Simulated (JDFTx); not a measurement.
# Run report: Tc, geometry relaxation (part 2 of 3)

The same run, continued: Tc (4 atoms in the cell); Kohn-Sham DFT of a periodic cell, RPBE, PseudoDojo-SR-PBE-0.5-standard, no spin polarisation (JDFTx 1.7.0 (patched build)); cutoff 1142.88 eV, 6×6×2 k-mesh, fermi-dirac of 0.05 eV. The structure derives from a Materials Project entry.

Geometry of the input (Å; fractional positions):
```
2.7394  0.0000  0.0000
-1.3697  2.3724  0.0000
0.0000  0.0000  8.7697
Tc 0.6667  0.3333  0.7500
Tc 0.0000  0.0000  0.5000
Tc 0.3333  0.6667  0.2500
Tc 0.0000  0.0000  0.0000
```

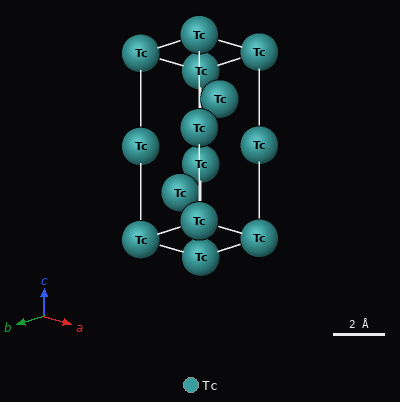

Fig. 1: The structure as given in the input (spheres-only view of the cell of the calculation, seen at an oblique angle). An atom can appear more than once, as a periodic image.

### Output, continued
```
-------------------------------------
        F =     -324.4565858765671464

LatticeMinimize: Iter:   1  F: -324.456585876567146  |grad|_K:  2.200e-02  alpha:  1.000e+00  linmin: -9.995e-01

#--- Lowdin population analysis ---
# oxidation-state Tc +0.123 +0.123 +0.123 +0.123

-------- Electronic minimization -----------
Will mix electronic density at each iteration.
	FillingsUpdate:  mu: +0.830131654  nElectrons: 60.000000
	FillingsUpdate:  mu: +0.809173000  nElectrons: 60.000000
SCF: Cycle:  0   F: -324.457644904197252   dF: -6.608e-04   |Residual|: 4.635e-03   |deigs|: 7.267e-05
	FillingsUpdate:  mu: +0.808837226  nElectrons: 60.000000
SCF: Cycle:  1   F: -324.457658490247809   dF: -1.359e-05   |Residual|: 2.014e-03   |deigs|: 5.018e-04
	FillingsUpdate:  mu: +0.808695399  nElectrons: 60.000000
SCF: Cycle:  2   F: -324.457630388952452   dF: +2.810e-05   |Residual|: 2.661e-03   |deigs|: 2.417e-04
	FillingsUpdate:  mu: +0.808674485  nElectrons: 60.000000
SCF: Cycle:  3   F: -324.457663594933422   dF: -3.321e-05   |Residual|: 5.217e-04   |deigs|: 8.734e-05
	FillingsUpdate:  mu: +0.808720392  nElectrons: 60.000000
SCF: Cycle:  4   F: -324.457663708844848   dF: -1.139e-07   |Residual|: 3.248e-04   |deigs|: 8.155e-05
	FillingsUpdate:  mu: +0.808692117  nElectrons: 60.000000
SCF: Cycle:  5   F: -324.457663832179378   dF: -1.233e-07   |Residual|: 8.264e-05   |deigs|: 4.579e-05
	FillingsUpdate:  mu: +0.808687985  nElectrons: 60.000000
SCF: Cycle:  6   F: -324.457663850762003   dF: -1.858e-08   |Residual|: 3.012e-05   |deigs|: 8.079e-06
	FillingsUpdate:  mu: +0.808686206  nElectrons: 60.000000
SCF: Cycle:  7   F: -324.457663854480245   dF: -3.718e-09   |Residual|: 2.390e-05   |deigs|: 2.540e-06
	FillingsUpdate:  mu: +0.808687590  nElectrons: 60.000000
SCF: Cycle:  8   F: -324.457663858653348   dF: -4.173e-09   |Residual|: 1.080e-05   |deigs|: 2.334e-06
	FillingsUpdate:  mu: +0.808688040  nElectrons: 60.000000
SCF: Cycle:  9   F: -324.457663859751221   dF: -1.098e-09   |Residual|: 5.665e-06   |deigs|: 7.843e-07
	FillingsUpdate:  mu: +0.808688453  nElectrons: 60.000000
SCF: Cycle: 10   F: -324.457663860531568   dF: -7.803e-10   |Residual|: 1.626e-06   |deigs|: 6.960e-07
	FillingsUpdate:  mu: +0.808688426  nElectrons: 60.000000
SCF: Cycle: 11   F: -324.457663860979551   dF: -4.480e-10   |Residual|: 1.674e-06   |deigs|: 1.319e-07
SCF: Converged (|Delta E|<1.000000e-09 for 2 iters).

Setting wave functions to eigenvectors of Hamiltonian
# Lattice vectors:
R =
[      5.22126     -2.61063            0  ]
[  1.00022e-12      4.52174            0  ]
[            0            0      16.7616  ]
unit cell volume = 395.728

# Strain tensor in Cartesian coordinates:
[   0.00862141  1.93192e-13            0  ]
[  1.93218e-13   0.00862141            0  ]
[            0            0    0.0114218  ]

# Stress tensor in Cartesian coordinates [Eh/a0^3]:
[   9.5396e-06            0            0  ]
[            0   9.5396e-06            0  ]
[            0            0 -5.42977e-05  ]

# Ionic positions in lattice coordinates:
ion Tc   0.666666666666667   0.333333333333333   0.750000000000000 1
ion Tc   0.000000000000000   0.000000000000000   0.500000000000000 1
ion Tc   0.333333333333333   0.666666666666667   0.250000000000000 1
ion Tc   0.000000000000000   0.000000000000000   0.000000000000000 1

# Forces in Cartesian coordinates:
force Tc   0.000000000000000  -0.000000000000000   0.000000000000000 1
force Tc   0.000000000000000   0.000000000000000   0.000000000000000 1
force Tc   0.000000000000000   0.000000000000000   0.000000000000000 1
force Tc   0.000000000000000   0.000000000000000   0.000000000000000 1

# Energy components:
   Eewald =     -281.0037574793716431
       EH =       45.4420854586698653
     Eloc =     -198.9530835817475634
      Enl =       41.2184844773801515
      Exc =      -54.4040137729689803
 Exc_core =       14.9926594945310416
       KE =      108.2515454239215416
-------------------------------------
     Etot =     -324.4560799795855814
       TS =        0.0015838813939914
-------------------------------------
        F =     -324.4576638609795509

LatticeMinimize: Iter:   2  F: -324.457663860979551  |grad|_K:  3.045e-03  alpha:  1.000e+00  linmin: -4.943e-01

#--- Lowdin population analysis ---
# oxidation-state Tc +0.125 +0.125 +0.125 +0.125

-------- Electronic minimization -----------
Will mix electronic density at each iteration.
	FillingsUpdate:  mu: +0.808688426  nElectrons: 60.000000
	FillingsUpdate:  mu: +0.807573658  nElectrons: 60.000000
SCF: Cycle:  0   F: -324.457698827134550   dF: -1.977e-05   |Residual|: 1.466e-03   |deigs|: 9.389e-07
	FillingsUpdate:  mu: +0.807545477  nElectrons: 60.000000
SCF: Cycle:  1   F: -324.457696239384802   dF: +2.588e-06   |Residual|: 1.090e-03   |deigs|: 5.210e-05
	FillingsUpdate:  mu: +0.807544975  nElectrons: 60.000000
SCF: Cycle:  2   F: -324.457696365653646   dF: -1.263e-07   |Residual|: 1.019e-03   |deigs|: 5.924e-05
	FillingsUpdate:  mu: +0.807528613  nElectrons: 60.000000
SCF: Cycle:  3   F: -324.457700312219060   dF: -3.947e-06   |Residual|: 6.148e-05   |deigs|: 3.467e-05
	FillingsUpdate:  mu: +0.807531508  nElectrons: 60.000000
SCF: Cycle:  4   F: -324.457700321899154   dF: -9.680e-09   |Residual|: 1.961e-05   |deigs|: 4.622e-06
	FillingsUpdate:  mu: +0.807531966  nElectrons: 60.000000
SCF: Cycle:  5   F: -324.457700327194800   dF: -5.296e-09   |Residual|: 1.197e-05   |deigs|: 8.095e-07
	FillingsUpdate:  mu: +0.807531517  nElectrons: 60.000000
SCF: Cycle:  6   F: -324.457700328827514   dF: -1.633e-09   |Residual|: 7.989e-06   |deigs|: 7.918e-07
	FillingsUpdate:  mu: +0.807531173  nElectrons: 60.000000
SCF: Cycle:  7   F: -324.457700331055491   dF: -2.228e-09   |Residual|: 4.602e-06   |deigs|: 6.979e-07
	FillingsUpdate:  mu: +0.807531273  nElectrons: 60.000000
SCF: Cycle:  8   F: -324.457700331304977   dF: -2.495e-10   |Residual|: 2.192e-06   |deigs|: 2.122e-07
	FillingsUpdate:  mu: +0.807531389  nElectrons: 60.000000
SCF: Cycle:  9   F: -324.457700331412696   dF: -1.077e-10   |Residual|: 1.128e-06   |deigs|: 3.395e-07
SCF: Converged (|Delta E|<1.000000e-09 for 2 iters).

Setting wave functions to eigenvectors of Hamiltonian
# Lattice vectors:
R =
[      5.21953     -2.60976            0  ]
[  9.60505e-13      4.52024            0  ]
[            0            0      16.7916  ]
unit cell volume = 396.173

# Strain tensor in Cartesian coordinates:
[   0.00828613  1.85438e-13            0  ]
[  1.85546e-13   0.00828613            0  ]
[            0            0    0.0132343  ]

# Stress tensor in Cartesian coordinates [Eh/a0^3]:
[  1.82106e-05            0            0  ]
[            0  1.82106e-05            0  ]
[            0            0 -3.79457e-05  ]

# Ionic positions in lattice coordinates:
ion Tc   0.666666666666667   0.333333333333333   0.750000000000000 1
ion Tc  -0.000000000000000  -0.000000000000000   0.500000000000000 1
ion Tc   0.333333333333333   0.666666666666667   0.250000000000000 1
ion Tc  -0.000000000000000   0.000000000000000   0.000000000000000 1

# Forces in Cartesian coordinates:
force Tc   0.000000000000000   0.000000000000000   0.000000000000000 1
force Tc  -0.000000000000000  -0.000000000000000   0.000000000000000 1
force Tc  -0.000000000000000  -0.000000000000000   0.000000000000000 1
force Tc   0.000000000000000   0.000000000000000   0.000000000000000 1

# Energy components:
   Eewald =     -280.9010955419922766
       EH =       45.4812624179599467
     Eloc =     -199.0882385203790932
      Enl =       41.2178534105232686
      Exc =      -54.4009384043043909
 Exc_core =       14.9926594388380678
       KE =      108.2423261196153135
-------------------------------------
     Etot =     -324.4561710797391356
       TS =        0.0015292516735377
-------------------------------------
        F =     -324.4577003314126955

LatticeMinimize: Iter:   3  F: -324.457700331412696  |grad|_K:  2.498e-03  alpha:  1.000e+00  linmin: -9.428e-01

#--- Lowdin population analysis ---
# oxidation-state Tc +0.125 +0.126 +0.125 +0.126

-------- Electronic minimization -----------
Will mix electronic density at each iteration.
	FillingsUpdate:  mu: +0.807531389  nElectrons: 60.000000
	FillingsUpdate:  mu: +0.807456719  nElectrons: 60.000000
SCF: Cycle:  0   F: -324.457739024535215   dF: -4.036e-05   |Residual|: 1.997e-03   |deigs|: 1.835e-06
	FillingsUpdate:  mu: +0.807432824  nElectrons: 60.000000
SCF: Cycle:  1   F: -324.457733137857929   dF: +5.887e-06   |Residual|: 1.542e-03   |deigs|: 6.457e-05
	FillingsUpdate:  mu: +0.807439327  nElectrons: 60.000000
SCF: Cycle:  2   F: -324.457735433307619   dF: -2.295e-06   |Residual|: 1.309e-03   |deigs|: 8.069e-05
	FillingsUpdate:  mu: +0.807430421  nElectrons: 60.000000
SCF: Cycle:  3   F: -324.457741679122137   dF: -6.246e-06   |Residual|: 8.840e-05   |deigs|: 3.814e-05
	FillingsUpdate:  mu: +0.807432403  nElectrons: 60.000000
SCF: Cycle:  4   F: -324.457741692242962   dF: -1.312e-08   |Residual|: 2.148e-05   |deigs|: 3.354e-06
	FillingsUpdate:  mu: +0.807432603  nElectrons: 60.000000
SCF: Cycle:  5   F: -324.457741698692018   dF: -6.449e-09   |Residual|: 1.394e-05   |deigs|: 5.015e-07
	FillingsUpdate:  mu: +0.807432427  nElectrons: 60.000000
SCF: Cycle:  6   F: -324.457741701838017   dF: -3.146e-09   |Residual|: 1.207e-05   |deigs|: 4.046e-07
	FillingsUpdate:  mu: +0.807432118  nElectrons: 60.000000
SCF: Cycle:  7   F: -324.457741704555929   dF: -2.718e-09   |Residual|: 1.050e-05   |deigs|: 9.604e-07
	FillingsUpdate:  mu: +0.807432255  nElectrons: 60.000000
SCF: Cycle:  8   F: -324.457741705603610   dF: -1.048e-09   |Residual|: 2.325e-06   |deigs|: 4.063e-07
	FillingsUpdate:  mu: +0.807432273  nElectrons: 60.000000
SCF: Cycle:  9   F: -324.457741706216666   dF: -6.131e-10   |Residual|: 2.890e-06   |deigs|: 4.742e-08
	FillingsUpdate:  mu: +0.807432297  nElectrons: 60.000000
SCF: Cycle: 10   F: -324.457741706408228   dF: -1.916e-10   |Residual|: 4.354e-06   |deigs|: 5.404e-08
SCF: Converged (|Delta E|<1.000000e-09 for 2 iters).

Setting wave functions to eigenvectors of Hamiltonian
# Lattice vectors:
R =
[       5.2139     -2.60695            0  ]
[  8.32022e-13      4.51537            0  ]
[            0            0       16.828  ]
unit cell volume = 396.178

# Strain tensor in Cartesian coordinates:
[    0.0072003  1.60572e-13            0  ]
[  1.60726e-13    0.0072003            0  ]
[            0            0    0.0154309  ]

# Stress tensor in Cartesian coordinates [Eh/a0^3]:
[  1.31164e-05            0            0  ]
[            0  1.31164e-05            0  ]
[            0            0 -2.61668e-05  ]

# Ionic positions in lattice coordinates:
ion Tc   0.666666666666667   0.333333333333333   0.750000000000000 1
ion Tc  -0.000000000000000  -0.000000000000000   0.500000000000000 1
ion Tc   0.333333333333333   0.666666666666667   0.250000000000000 1
ion Tc  -0.000000000000000   0.000000000000000   0.000000000000000 1

# Forces in Cartesian coordinates:
force Tc  -0.000000000000000  -0.000000000000000  -0.000000000000000 1
force Tc   0.000000000000000   0.000000000000000  -0.000000000000000 1
force Tc   0.000000000000000   0.000000000000000   0.000000000000000 1
force Tc  -0.000000000000000   0.000000000000000  -0.000000000000000 1

# Energy components:
   Eewald =     -280.9036381519603651
       EH =       45.4774808371971204
     Eloc =     -199.0808609860769423
      Enl =       41.2182631896803358
      Exc =      -54.4006325929255752
 Exc_core =       14.9926592456353092
       KE =      108.2404234155976042
-------------------------------------
     Etot =     -324.4563050428525344
       TS =        0.0014366635556749
-------------------------------------
        F =     -324.4577417064082283

LatticeMinimize: Iter:   4  F: -324.457741706408228  |grad|_K:  1.747e-03  alpha:  1.000e+00  linmin: -1.000e+00

#--- Lowdin population analysis ---
# oxidation-state Tc +0.125 +0.126 +0.125 +0.126

-------- Electronic minimization -----------
Will mix electronic density at each iteration.
	FillingsUpdate:  mu: +0.807432297  nElectrons: 60.000000
	FillingsUpdate:  mu: +0.807640270  nElectrons: 60.000000
SCF: Cycle:  0   F: -324.457752267215824   dF: -1.902e-04   |Residual|: 3.639e-03   |deigs|: 9.136e-06
	FillingsUpdate:  mu: +0.807609952  nElectrons: 60.000000
SCF: Cycle:  1   F: -324.457729312729441   dF: +2.295e-05   |Residual|: 2.913e-03   |deigs|: 1.251e-04
	FillingsUpdate:  mu: +0.807626652  nElectrons: 60.000000
[... 8 further cycles ...]
SCF: Cycle: 10   F: -324.457761475567850   dF: -7.929e-10   |Residual|: 5.747e-06   |deigs|: 7.481e-08
	FillingsUpdate:  mu: +0.807616521  nElectrons: 60.000000
SCF: Cycle: 11   F: -324.457761475827283   dF: -2.594e-10   |Residual|: 4.703e-06   |deigs|: 4.699e-08
SCF: Converged (|Delta E|<1.000000e-09 for 2 iters).

Setting wave functions to eigenvectors of Hamiltonian
# Lattice vectors:
R =
[      5.20057     -2.60029            0  ]
[  5.28245e-13      4.50383            0  ]
[            0            0      16.9088  ]
unit cell volume = 396.046

# Strain tensor in Cartesian coordinates:
[   0.00462479  1.01963e-13            0  ]
[  1.02044e-13   0.00462479            0  ]
[            0            0    0.0203057  ]

# Stress tensor in Cartesian coordinates [Eh/a0^3]:
[ -1.03943e-05            0            0  ]
[            0 -1.03943e-05            0  ]
[            0            0  1.40281e-05  ]

# Ionic positions in lattice coordinates:
ion Tc   0.666666666666667   0.333333333333333   0.750000000000000 1
ion Tc  -0.000000000000000  -0.000000000000000   0.500000000000000 1
ion Tc   0.333333333333333   0.666666666666667   0.250000000000000 1
ion Tc  -0.000000000000000   0.000000000000000   0.000000000000000 1

# Forces in Cartesian coordinates:
force Tc   0.000000000000000   0.000000000000000   0.000000000000000 1
force Tc   0.000000000000000   0.000000000000000   0.000000000000000 1
force Tc   0.000000000000000   0.000000000000000   0.000000000000000 1
force Tc   0.000000000000000   0.000000000000000  -0.000000000000000 1

# Energy components:
   Eewald =     -280.9397612533230699
       EH =       45.4601912282888634
     Eloc =     -199.0282524617304887
      Enl =       41.2187890962080132
      Exc =      -54.4012606524484852
 Exc_core =       14.9926585973414799
       KE =      108.2410975656795245
-------------------------------------
     Etot =     -324.4565378799841255
       TS =        0.0012235958431300
-------------------------------------
        F =     -324.4577614758272830

LatticeMinimize: Iter:   5  F: -324.457761475827283  |grad|_K:  1.107e-03  alpha:  1.000e+00  linmin:  9.867e-01

#--- Lowdin population analysis ---
# oxidation-state Tc +0.124 +0.127 +0.124 +0.127

-------- Electronic minimization -----------
Will mix electronic density at each iteration.
	FillingsUpdate:  mu: +0.807616521  nElectrons: 60.000000
	FillingsUpdate:  mu: +0.806885555  nElectrons: 60.000000
SCF: Cycle:  0   F: -324.457766748451888   dF: -2.521e-05   |Residual|: 1.235e-03   |deigs|: 1.356e-06
	FillingsUpdate:  mu: +0.806886076  nElectrons: 60.000000
SCF: Cycle:  1   F: -324.457765203189695   dF: +1.545e-06   |Residual|: 9.242e-04   |deigs|: 4.099e-05
	FillingsUpdate:  mu: +0.806878015  nElectrons: 60.000000
[... 6 further cycles ...]
SCF: Cycle:  8   F: -324.457768422396384   dF: -4.637e-10   |Residual|: 1.536e-06   |deigs|: 1.454e-07
	FillingsUpdate:  mu: +0.806876412  nElectrons: 60.000000
SCF: Cycle:  9   F: -324.457768423124378   dF: -7.280e-10   |Residual|: 1.253e-06   |deigs|: 5.996e-08
SCF: Converged (|Delta E|<1.000000e-09 for 2 iters).
```

The RPBE cell relaxation behind this (4 atoms in its input) took 7.9 min of wall time on one thread of AMD EPYC 7R43 (Zen 3). The command was `jdftx -c 1 -i Tc.in -o Tc.out`. The host was shared, so the time is rough.
